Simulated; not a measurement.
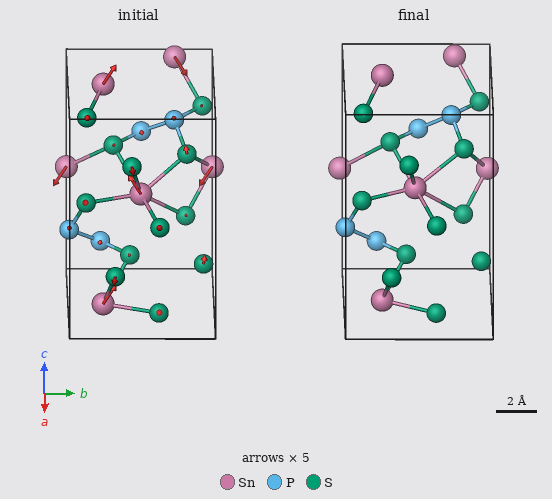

The structure of crystalline SnPS$_{3}$ (built on the database structure type) before (left) and after (right) a relaxation, at one scale. The red arrows give the displacements (the part carried along by the change of the cell is left out), magnified 5 times.

A ball-and-stick model of the cell of the calculation, reduced to other axes (origin shifted), seen from a free direction. Lengths and directions refer to the drawn axes.

The calculation used DFT, r2SCAN+rVV10, plane waves, PAW. Set-up: plane-wave cutoff 500 eV; k-point mesh 4 × 4 × 4; occupations fermi dirac; smearing width 0.02 eV; no spin polarisation; cell and atoms relaxed; force threshold 0.005 eV/Å.

What changed between the two?

Over 8 accepted moves (11 points after the start) the energy falls by 6.2 meV per atom. The largest force component goes from 0.23 to 0.0048 eV/Å. Pressure: 0.01 GPa at the start and −0.01 GPa at the end. The line search rejected the trial steps at points 1, 5 of the run, counted from 0. At 1 point the geometry stayed and the basis and grid were re-selected for the new cell (energy shift of 0.1 meV per atom at most each time). The largest moves relative to the cell, 0.26 Å, are those of Sn atoms. Largest moves by element: Sn 0.26 Å, S 0.10 Å, P 0.06 Å. Cell: a 6.511 → 6.530 Å (+0.3 %), b 7.381 → 7.465 Å (+1.1 %), c 11.109 → 11.363 Å (+2.3 %), β 124.4° → 124.0°. Volume +4.3 %. Some distances before and after: S–Sn 3.062 → 3.358 Å, S–Sn 2.978 → 2.775 Å, S–Sn 2.925 → 2.745 Å, S–Sn 3.127 → 3.300 Å. Among the angles between lasting bonds that change: S–Sn–S 75.3° → 81.7°, S–Sn–S 69.7° → 75.2°, Sn–S–P 86.4° → 92.0°. The space group stays P2_1/c (No. 14).

The r2SCAN+rVV10 relaxation behind this (20 atoms in its input) needed 4.9 min (wall time) on one NVIDIA H100 GPU, with 2 threads of AMD EPYC 7R13 (Zen 3). The host was shared, so the time is rough. The program was a development build.
